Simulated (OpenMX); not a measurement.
# Nb (Im-3m) in OpenMX: equation of state, part 2 of 2

OpenMX 3.8.5. Earlier steps stand in the parts before.

### Step 6. Single point, PBE, 17.32 Å³/atom (volume scaled by 0.94)

Nb.dat reads:

```
System.CurrrentDirectory             ./
System.Name                          Nb
DATA.PATH                            ./DFT_DATA13
level.of.stdout                      1
level.of.fileout                     0
Species.Number                       1
<Definition.of.Atomic.Species
  Nb  Nb7.0-s3p2d2           Nb_PBE13
Definition.of.Atomic.Species>

Atoms.Number                         1
Atoms.SpeciesAndCoordinates.Unit     FRAC
<Atoms.SpeciesAndCoordinates
    1  Nb    0.0000000000    0.0000000000    0.0000000000   6.500  6.500
Atoms.SpeciesAndCoordinates>

Atoms.UnitVectors.Unit               Ang
<Atoms.UnitVectors
    -1.6299823056    1.6299823056    1.6299823056
     1.6299823056   -1.6299823056    1.6299823056
     1.6299823056    1.6299823056   -1.6299823056
Atoms.UnitVectors>

scf.XcType                           GGA-PBE
scf.SpinPolarization                 off
scf.ElectronicTemperature            580.226
scf.maxIter                          100
scf.EigenvalueSolver                 band
scf.Kgrid                            11 11 11
scf.Mixing.Type                      rmm-diisk
scf.Init.Mixing.Weight               0.05
scf.Min.Mixing.Weight                0.001
scf.Max.Mixing.Weight                0.3
scf.Mixing.History                   25
scf.Mixing.StartPulay                8
scf.criterion                        1.0e-8
MD.Type                              nomd
scf.Ngrid                            27 27 27
scf.energycutoff                     350.0
```

Potentials or basis: OpenMX 2013 PBE set, Nb7.0-s3p2d2, fixed grid of 27 × 27 × 27 points.

Run with:

```sh
$ openmx Nb.dat -nt 1 > Nb.std
```

Nb.out:

```text
Required cutoff energy (Ryd) for 3D-grids = 379.1699
      Used cutoff energy (Ryd) for 3D-grids = 379.1699, 379.1699, 379.1699
  Num. of grids of a-, b-, and c-axes = 27, 27, 27

  Num.Grid1.    27
  Num.Grid2.    27
  Num.Grid3.    27

  Cell_Volume =    116.897485211138 (Bohr^3)
  GridVol     =      0.005939007530 (Bohr^3)
  Cell vectors (bohr) of the grid cell (gtv)
    gtv_a = -0.114082219401,  0.114082219401,  0.114082219401
    gtv_b =  0.114082219401, -0.114082219401,  0.114082219401
    gtv_c =  0.114082219401,  0.114082219401, -0.114082219401
    |gtv_a| =  0.197596200242
    |gtv_b| =  0.197596200242
    |gtv_c| =  0.197596200242

***********************************************************

***********************************************************
                  SCF history at MD= 1
***********************************************************

   SCF=   1  NormRD=  1.000000000000  Uele= -14.196633450180
   SCF=   2  NormRD=  0.287571222848  Uele= -14.212534587672
   SCF=   3  NormRD=  0.267275299025  Uele= -14.227617663036
   SCF=   4  NormRD=  0.165968689976  Uele= -14.303776856468
   SCF=   5  NormRD=  0.107326353051  Uele= -14.344987303912
   SCF=   6  NormRD=  0.071795446080  Uele= -14.367221524153
   SCF=   7  NormRD=  0.049179988866  Uele= -14.379213821658
   SCF=   8  NormRD=  0.034182716925  Uele= -14.385690840366
   SCF=   9  NormRD=  0.001539150096  Uele= -14.393540244188
   SCF=  10  NormRD=  0.000079131719  Uele= -14.393473012541
   SCF=  11  NormRD=  0.000001330080  Uele= -14.393474772824
   SCF=  12  NormRD=  0.000000514507  Uele= -14.393474359911
   SCF=  13  NormRD=  0.000000010494  Uele= -14.393474335705
   SCF=  14  NormRD=  0.000000000126  Uele= -14.393474342962

***********************************************************
        Total energy (Hartree) at MD = 1
***********************************************************

  Uele.        -14.393474342962

  Ukin.         18.098262412048
  UH0.        -971.568174300796
  UH1.           0.002069953240
  Una.         -30.427409984791
  Unl.           7.556618894143
  Uxc0.         -4.436038461619
  Uxc1.         -4.436038461619
  Ucore.       926.680913229631
  Uhub.          0.000000000000
  Ucs.           0.000000000000
  Uzs.           0.000000000000
  Uzo.           0.000000000000
  Uef.           0.000000000000
  UvdW           0.000000000000
  Utot.        -58.529796719761

  Note:
[... 19 lines left out ...]
  (see also PRB 72, 045121(2005) for the energy contributions)

  Chemical potential (Hartree)      -0.265020256824

***********************************************************
           Eigenvalues (Hartree) of SCF KS-eq.
***********************************************************

   Chemical Potential (Hatree) =  -0.26502025682385
   Number of States            =  12.99999999999996
   Eigenvalues
              Up-spin           Down-spin

   kloop=0
   k1=  -0.45454 k2=  -0.45455 k3=  -0.45454

    1   -2.23924267747411  -2.23924267747411
    2   -1.38658588168481  -1.38658588168481
    3   -1.38658574741643  -1.38658574741643
    4   -1.38032579753180  -1.38032579753180
    5   -0.39744487162700  -0.39744487162700
    6   -0.39744470906883  -0.39744470906883
    7   -0.13301350219111  -0.13301350219111
    8   -0.06748715047945  -0.06748715047945
    9   -0.06748563552760  -0.06748563552760
   10    0.13294835446747   0.13294835446747
   11    0.13295054323880   0.13295054323880
   12    0.15363083005169   0.15363083005169
   13    0.60316044703083   0.60316044703083
   [... 6 higher levels ...]

   kloop=1
   k1=  -0.45454 k2=  -0.45455 k3=  -0.36363

    1   -2.24070051854357  -2.24070051854357
    2   -1.39129325938910  -1.39129325938910
    3   -1.38409741683222  -1.38409741683222
    4   -1.37295361317870  -1.37295361317870
    5   -0.37692816306114  -0.37692816306114
    6   -0.36644486258436  -0.36644486258436
    7   -0.21170510169846  -0.21170510169846
    8   -0.12625965115044  -0.12625965115044
    9   -0.05978914229169  -0.05978914229169
   10    0.11239928947645   0.11239928947645
   11    0.17065732549580   0.17065732549580
   12    0.22719477556435   0.22719477556435
   13    0.66816520765290   0.66816520765290
   [... 6 higher levels ...]

   [... 663 further k-points ...]

   kloop=665
   k1=   0.00000 k2=  -0.00000 k3=   0.00000

    1   -2.25703552938109  -2.25703552938109
    2   -1.34870670599862  -1.34870670599862
    3   -1.34870664958669  -1.34870664958669
    4   -1.34855666168402  -1.34855666168402
    5   -0.48436401256327  -0.48436401256327
    6   -0.25287182544208  -0.25287182544208
    7   -0.25230309643349  -0.25230309643349
    8   -0.25230302869938  -0.25230302869938
    9   -0.13875610607525  -0.13875610607525
   10   -0.13875609528005  -0.13875609528005
   11    1.65217486922211   1.65217486922211
   12    1.65253165976713   1.65253165976713
   13    1.65253170763919   1.65253170763919
   [... 6 higher levels ...]

***********************************************************
                   Mulliken populations
***********************************************************

  Total spin moment (muB)   0.000000000

                    Up spin      Down spin     Sum           Diff
      1   Nb      6.500000000  6.500000000  13.000000000   0.000000000

 Sum of MulP: up   =     6.50000 down          =     6.50000
              total=    13.00000 ideal(neutral)=    13.00000

  Decomposed Mulliken populations

    1   Nb          Up spin      Down spin     Sum           Diff
            multiple
  s           0    1.004004197  1.004004197   2.008008393   0.000000000
   sum over m      1.004004197  1.004004197   2.008008393   0.000000000
  s           1    0.292586633  0.292586633   0.585173266   0.000000000
   sum over m      0.292586633  0.292586633   0.585173266   0.000000000
  s           2    0.015362354  0.015362354   0.030724708   0.000000000
   sum over m      0.015362354  0.015362354   0.030724708   0.000000000
   sum over m+mul  1.311953184  1.311953184   2.623906368   0.000000000
  px          0    0.993971362  0.993971362   1.987942724   0.000000000
  py          0    0.993971361  0.993971361   1.987942721   0.000000000
  pz          0    0.993971346  0.993971346   1.987942691   0.000000000
   sum over m      2.981914068  2.981914068   5.963828137   0.000000000
  px          1    0.103730846  0.103730846   0.207461693   0.000000000
  py          1    0.103730945  0.103730945   0.207461890   0.000000000
  pz          1    0.103730872  0.103730872   0.207461744   0.000000000
   sum over m      0.311192664  0.311192664   0.622385328   0.000000000
   sum over m+mul  3.293106732  3.293106732   6.586213465   0.000000000
  d3z^2-r^2   0    0.343552914  0.343552914   0.687105828   0.000000000
  dx^2-y^2    0    0.343552853  0.343552853   0.687105706   0.000000000
  dxy         0    0.413091106  0.413091106   0.826182212   0.000000000
  dxz         0    0.413090993  0.413090993   0.826181987   0.000000000
  dyz         0    0.413091130  0.413091130   0.826182260   0.000000000
   sum over m      1.926378996  1.926378996   3.852757993   0.000000000
  d3z^2-r^2   1   -0.010443443 -0.010443443  -0.020886887   0.000000000
  dx^2-y^2    1   -0.010443463 -0.010443463  -0.020886926   0.000000000
  dxy         1   -0.003517328 -0.003517328  -0.007034655   0.000000000
  dxz         1   -0.003517346 -0.003517346  -0.007034691   0.000000000
  dyz         1   -0.003517333 -0.003517333  -0.007034665   0.000000000
   sum over m     -0.031438912 -0.031438912  -0.062877825   0.000000000
   sum over m+mul  1.894940084  1.894940084   3.789880168   0.000000000

***********************************************************
       xyz-coordinates (Ang) and forces (Hartree/Bohr)
***********************************************************

<coordinates.forces
  1
    1    Nb     0.00000   0.00000   0.00000   0.000000000000 -0.000000000000 -0.000000000000
coordinates.forces>

***********************************************************
       Fractional coordinates of the final structure
***********************************************************

     1     Nb     0.00000000000000   0.00000000000000   0.00000000000000
```

Results:

- Free energy: -1592.6920 eV
- Band gap on the k mesh: none (metal or under the smearing width)

Caveat: the basis of atomic orbitals isn't converged, which shifts pressures, moduli and gaps.

### Step 7. Single point, PBE, 19.53 Å³/atom (volume scaled by 1.06)

Edit Nb.dat of step 6 so:

```diff
@@ -18,5 +18,5 @@
 <Atoms.UnitVectors
-    -1.6299823056    1.6299823056    1.6299823056
-     1.6299823056   -1.6299823056    1.6299823056
-     1.6299823056    1.6299823056   -1.6299823056
+    -1.6965847559    1.6965847559    1.6965847559
+     1.6965847559   -1.6965847559    1.6965847559
+     1.6965847559    1.6965847559   -1.6965847559
 Atoms.UnitVectors>
```

Run with:

```sh
$ openmx Nb.dat -nt 1 > Nb.std
```

The run converged. Its results:

- Free energy: -1592.7026 eV
- Band gap on the k mesh: none (metal or under the smearing width)

Caveat: the basis of atomic orbitals isn't converged, which shifts pressures, moduli and gaps.

### Step 8. Equation of state, PBE

Potentials or basis: OpenMX 2013 PBE set, Nb7.0-s3p2d2, fixed grid of 27 × 27 × 27 points.

This step only gathers the single runs of the series.

What came out:

```yaml
Equilibrium_volume: 18.45 Å³/atom
Bulk_modulus: 182 GPa
Pressure_derivative_of_the_bulk_modulus: 3.8
```

Energy against volume, from the lowest point:
```csv
volume (Å³/atom),energy (meV/atom)
17.322,43.53
17.691,19.18
18.060,4.94
18.428,0.00
18.797,3.65
19.165,14.83
19.534,32.97
```

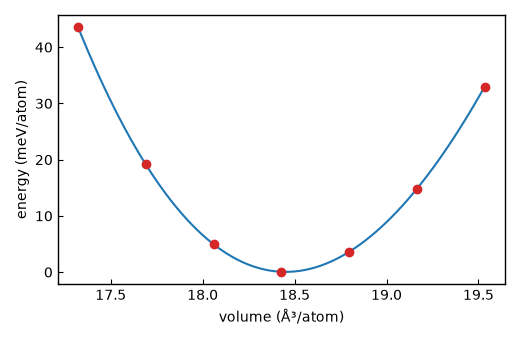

E(V) and its fit.

Caveat: volumes in these bases differ from converged ones by about 1 %, for some elements by several; the basis of atomic orbitals isn't converged, which shifts pressures, moduli and gaps.

### Step 9. Comparison with measurements

Step 8. Against the measured bulk modulus of Nb, 169 GPa (quoted in “Pressure effects on the electronic structure and superconductivity of (TaNb)0.67(HfZrTi)0.33 high entropy alloy”, 2019, arxiv:1910.08312), the calculated 182 GPa is off by +7.9 %. The fit is for a static lattice scaled at fixed shape and fixed fractional positions.
